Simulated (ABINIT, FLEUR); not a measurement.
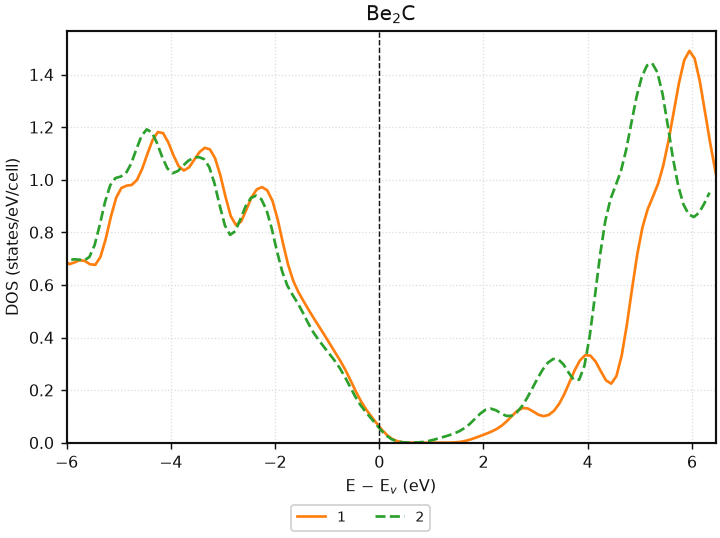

Total densities of states of antifluorite-type Be2C, space group Fm-3m, 3 atoms in the primitive cell (cubic a = 4.330 Å), by two methods on the same cell. The DOS curves are built from the levels of the k mesh with Gaussians 0.55 eV wide, which also blur the band edges; ripples of that width can come from the mesh. Each is counted from its own valence-band top.

Which curve is which? The methods: LDA (FLEUR), TB-mBJ (ABINIT).

Answer. 1 is TB-mBJ (ABINIT); 2 is LDA (FLEUR). TB-mBJ (ABINIT) gives a gap of 1.83 eV and LDA (FLEUR) gives a gap of 1.18 eV.

Settings. TB-mBJ (ABINIT): JTH PAW LDA v2.0, no spin polarisation, no spin-orbit coupling, 11×11×11 k mesh, 626 eV cutoff, Fermi-Dirac smearing of 0.05 eV (ABINIT 10.8.3 (patched build)). LDA (FLEUR): all-electron, no spin polarisation, no spin-orbit coupling, 11×11×11 k mesh, Fermi-Dirac smearing of 0.05 eV (FLEUR MaX-R8.1 (later development tree)).

Gaps are the smallest over all k points computed. The two runs differ in program as well. The mesh misses the band edges, which the band path finds closer together. LDA, GGA and most meta-GGA functionals understate gaps. TB-mBJ (ABINIT): the constant c of TB-mBJ comes from the pseudo density here, which moves gaps by up to 0.3 eV between sets of potentials. TB-mBJ (ABINIT): the PAW data sets were made with another functional.

Wall time with 3 atoms in the input: TB-mBJ band structure in ABINIT, 1.8 min on 4 MPI ranks of Intel Xeon Platinum 8259CL (Skylake/Cascade Lake). Time covers all that its run computed. The hosts were shared with other jobs, which can slow a run.
